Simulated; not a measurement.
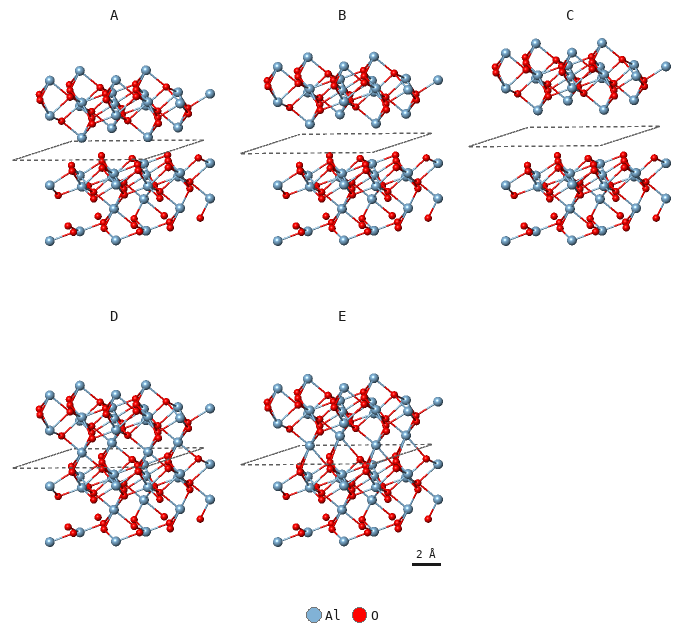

A scan of solid Al2O3 (R-3): the crystal is pulled apart rigidly along the normal of the (0 0 −1) plane of the conventional cell, at a cut between a plane of O below and one of Al above, 1.22 Å apart. One cut stands in each cell, which starts 8.9 Å high; nothing is relaxed, and the dashed outline marks the cut. A ball-and-stick model of the layers on both sides of the cut, seen from the side, nearly along the cut plane.

Theory: DFT LDA, scalar-relativistic, plane waves, PAW. (plane-wave cutoff 420 eV; k-point mesh 6 × 6 × 3; occupations gaussian; smearing width 0.05 eV; no spin polarisation). Energies (free energies at the smearing named) are counted from the relaxed crystal.

Question: Rank the frames from lowest to highest energy.

Answer: Lowest first: D (the opening 0.00 Å, 0.00 J/m²), E (the opening 0.50 Å, 1.41 J/m²), A (the opening 1.00 Å, 3.73 J/m²), B (the opening 2.00 Å, 6.78 J/m²), C (the opening 3.00 Å, 7.54 J/m²). Over the whole scan: at the widest opening, 3.00 Å, the energy has risen by 7.54 J/m², and it is still rising, so the work of separation is somewhat larger. The steepest rise lies between 0.50 Å and 1.00 Å, with a mean traction of about 46 GPa. The band gap on the mesh, 6.17 eV in the reference, closes at 2.00 Å, 3.00 Å.

Cost: 5 of the runs behind this (LDA single point; inputs of 20 atoms) needed 34 to 64 s of wall time each (median 56 s), on 2 threads of Intel Xeon Platinum 8259CL (Skylake/Cascade Lake). Launch command: `dft run input.yaml --threads 2 --pin off --max-ram 5120MiB --backend cpu --events-out ev --progress --plain --runs-dir out`. The hosts were shared, so the times are rough. The program was a development build.
